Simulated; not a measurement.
Run report: GeSe, molecular dynamics

System: GeSe (2 atoms in the cell).
Method: DFT PBE, scalar-relativistic, plane waves, PAW.

The structure derives from a Materials Project entry. It belongs to a series of runs on one base structure; here: input drawn at random.

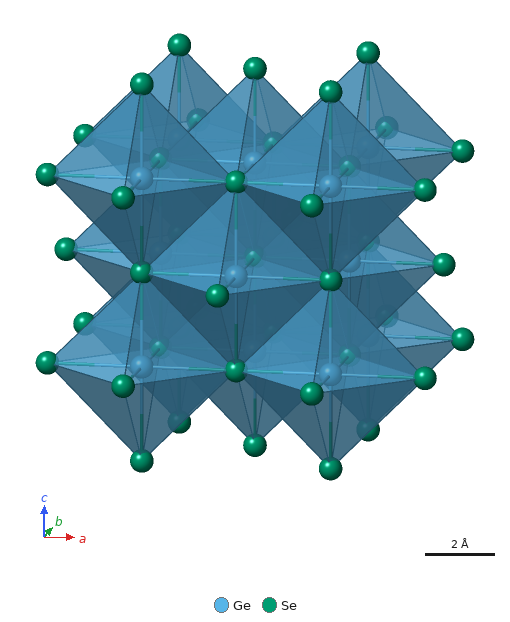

The input geometry (polyhedral view of the cell 4 times as large as that of the calculation, set on its symmetry axes, seen slightly off an axis; polyhedra are completed across the faces of the cell).

## Input
```yaml
crystal:
  lattice:
    - [0.0, 2.8084536552, 2.8084536552]
    - [2.8084536552, 0.0, 2.8084536552]
    - [2.8084536552, 2.8084536552, 0.0]
  atoms:
    - { symbol: Ge, position: [0.0, 0.0, 0.0] }
    - { symbol: Se, position: [0.5, 0.5, 0.5] }
basis:
  ecutwfc: 420
kpoints:
  mp_grid: { grid: [8, 8, 8] }
hamiltonian:
  xc: pbe
scf:
  occupations: { method: gaussian, width: 0.1 }
  n_extra_bands: 2
  max_iter: 40
output:
  forces: true
  stress: true
  eigenvalues: true
md:
  timestep: 3.0
  n_steps: 6
  ensemble: npt
  temperature: 300
  initial_velocities: maxwell_boltzmann
  seed: 17
```

Hardware: 1 thread of Arm Neoverse N1, 98 GiB of memory available, shared host.

Launch command:
```bash
dft run input.yaml --threads 1 --pin off --max-ram 1331MiB --backend cpu --events-out ev --progress --plain --runs-dir out
```

## The program's output
```
Error: YAML parse error: error: line 26 column 13: unknown variant `npt`, expected one of nve, nve_milne, nvt_langevin, nvt_nose_hoover, npt_langevin
  --> <input>:26:13
   |
24 |   timestep: 3.0
25 |   n_steps: 6
26 |   ensemble: npt
   |             ^ unknown variant `npt`, expected one of nve, nve_milne, nvt_langevin, nvt_nose_hoover, npt_langevin
27 |   temperature: 300
28 |   initial_velocities: maxwell_boltzmann
   |
```

## What the run reported

```csv
quantity,value
outcome,refused by the program
space group of the start (tolerance 0.01 Å),Fm-3m (225)
```

## What went wrong

The program refused the input: “YAML parse error: error: line 26 column 13: unknown variant `npt`, expected one of nve, nve_milne, nvt_langevin, nvt_nose_hoover, npt_langevin --> <input>:26:13 | 24 | timestep: 3.0 25 | n_steps: 6 26 | ensemble: npt | ^ unknown variant `npt`, expected one of nve, nve_milne, nvt_langevin, nvt_nose_hoover, npt_langevin …”

Time and hardware: the PBE dynamics run behind this (2 atoms in its input) lasted 0.01 s of wall time on one thread of Arm Neoverse N1. The machine was shared, so the time is rough. The program was a development build.
